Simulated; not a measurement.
Here is a crystal structure:

```cif
data_structure
_symmetry_space_group_name_H-M 'P 1'
_symmetry_Int_Tables_number 1
_cell_length_a 4.6404
_cell_length_b 4.6404
_cell_length_c 3.0061
_cell_angle_alpha 90.000
_cell_angle_beta 90.000
_cell_angle_gamma 90.000
_cell_volume 64.73
loop_
_atom_site_label
_atom_site_type_symbol
_atom_site_fract_x
_atom_site_fract_y
_atom_site_fract_z
_atom_site_occupancy
Ti1 Ti 0.00000 0.00000 0.00000 1
Ti2 Ti 0.50000 0.50000 0.50000 1
O1 O 0.19435 0.19435 0.50000 1
O2 O 0.30565 0.69435 0.00000 1
O3 O 0.69435 0.30565 0.00000 1
O4 O 0.80565 0.80565 0.50000 1
```

Q: Give a crystallographic description of this input.

A: The structure is one of TiO$_{2}$. It is primitive tetragonal, space group P4_2/mnm (No. 136). Prototype: rutile. It has 6 atoms to the cell (2 Ti, 4 O). Ti is coordinated by six O in a distorted octahedral arrangement at 1.97 to 2.01 Å. O is coordinated by three Ti at 1.97 to 2.01 Å. Some metal-metal contacts may not be counted. The bonds build a three-dimensional framework.

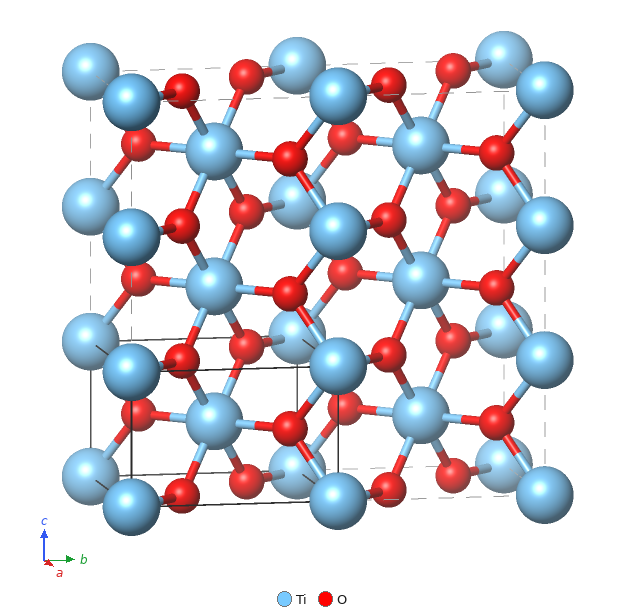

View slightly off an axis, drawn as a ball-and-stick model. One conventional unit cell is drawn solid; the view covers 1×2×3 cells. Colours: titanium blue, oxygen red.

The cell started as a structure listed in the Materials Project. Earlier steps of the study, as a rule a relaxation of our own, may have changed the cell and positions, so they can lie some per cent off the listed ones. An electronic-structure calculation with the program was run on it.

Cost: a run of the calculation behind this (6 atoms in its input) took 6.4 s of wall time on 4 threads of Arm Neoverse V1, with a peak memory of 0.49 GiB. Launch command: `dft run input.yaml --threads 4 --pin off --max-ram 10240MiB --backend cpu --events-out ev --progress --plain --runs-dir out`. The host was shared, so the time is rough. The program was a development build.
